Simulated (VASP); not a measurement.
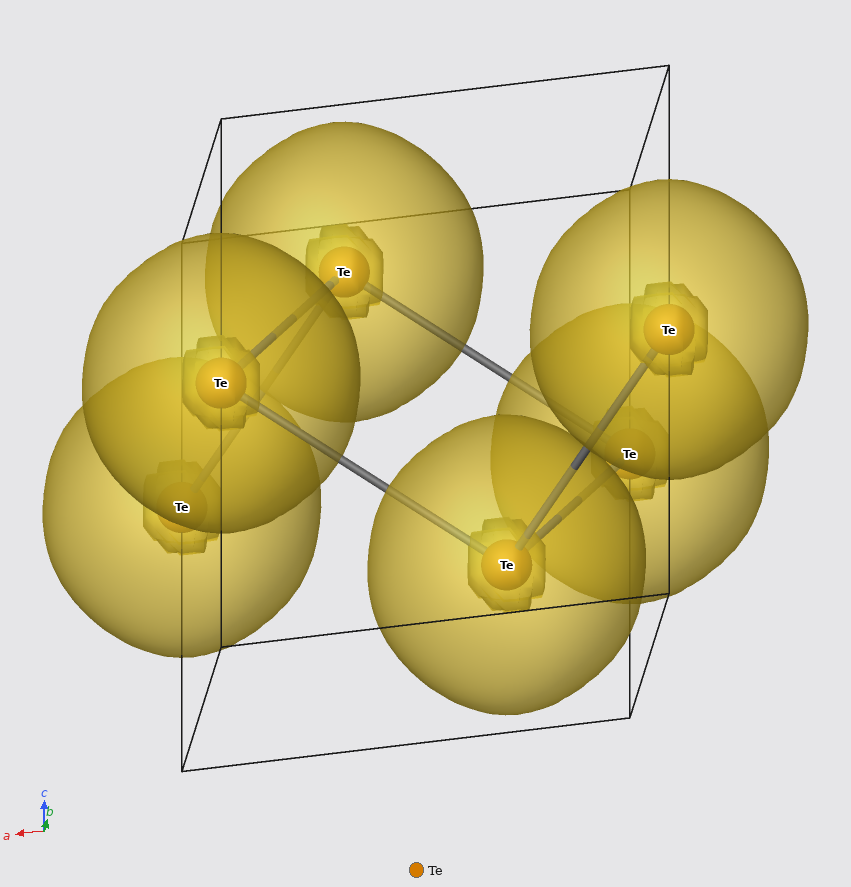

Figure 1: Te. Isosurface of the electron localisation function at 0.65 (yellow), seen at an oblique angle. Core shells and regions of very low density are left out. Sticks mark near contacts.

Space group R-3m; a structure from a database of computed crystals, not necessarily the ambient phase; computed pressure about 4 GPa in this cell.

Method: Kohn-Sham DFT of a periodic cell, PBE, VASP PAW PBE potentials, recommended (VASP).

Core electrons are frozen (PAW), and the valence fields are smoothed inside the atomic spheres.

What do the ELF domains correspond to?

At this value the surface marks out three regions wrapped around Te (the valence shell of each), counted in one cell of 3 atoms. Regions shared between cells count once.

Values along the shortest contacts:
Te–Te (3.13 Å): the ELF is about 0.50 at the midpoint.

The PBE single point behind this needed 5.7 s (wall time) on one MPI rank of Intel Xeon 6975P-C (Granite Rapids). Command: `mpirun -np 1 vasp_std > vasp.out`. The host was shared, so the time is rough.
